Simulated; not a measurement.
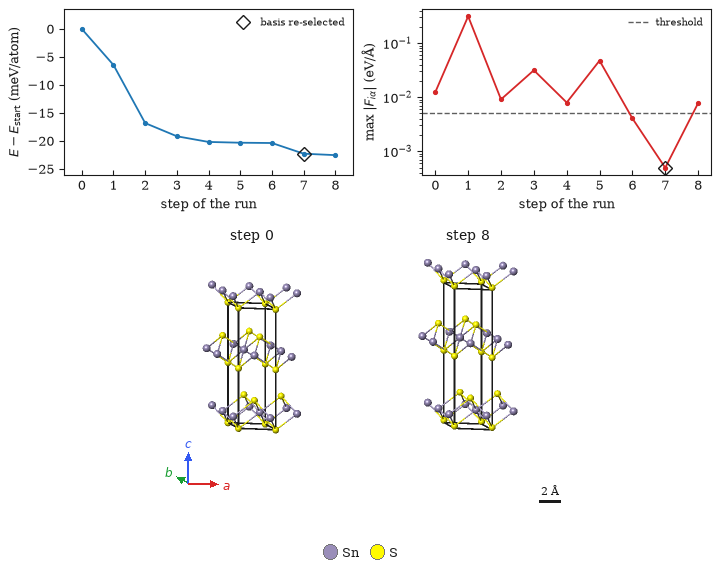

First and last geometry of a relaxation of a crystal of SnS2 (set up in P6_3mc), with the history of the run. Style: ball-and-stick. Shown: the cell of the calculation, slightly off an axis.

Case: relaxed again under DFT PBE, scalar-relativistic, plane waves, PAW.

Level of theory: DFT PBE, scalar-relativistic, plane waves, PAW. Set-up: plane-wave cutoff 420 eV; k-point mesh 12 × 12 × 4; occupations gaussian; smearing width 0.02 eV; no spin polarisation; cell and atoms relaxed; force threshold 0.005 eV/Å; at most 50 steps.

### Did the run converge, and what did it change?

The run was cut off at its time limit before it had confirmed the relaxation, so the last structure need not be the relaxed one. After 7 accepted moves (8 points after the start) the energy has fallen by 22.5 meV per atom. Largest force component: 0.012 eV/Å at the start, 0.0077 eV/Å at the end. Pressure: 2.43 GPa at the start and 0.05 GPa at the end. At 1 point the geometry stayed and the basis and grid were re-selected for the new cell (energy shift of 1.9 meV per atom at most each time). The largest moves relative to the cell, 0.24 Å, are those of S atoms. Sn stays in place. The volume changes by +18.4 %, with a = b 3.669 → 3.704 Å (+1.0 %), c 11.653 → 13.531 Å (+16.1 %). Near-neighbour distances that change, for instance: S–Sn 2.582 → 2.599 Å. The space group stays P6_3mc (No. 186).

Time and hardware: the PBE cell relaxation behind this (6 atoms in its input) was stopped at its time limit after 8.2 min of wall time on one thread of Intel Xeon at 2.5 GHz (Skylake/Cascade Lake), with a peak memory of 0.53 GiB. The command was `dft run input.yaml --threads 1 --pin off --max-ram 2560MiB --backend cpu --events-out ev --progress --plain --runs-dir out`. The host was shared with other jobs. The program was a development build.
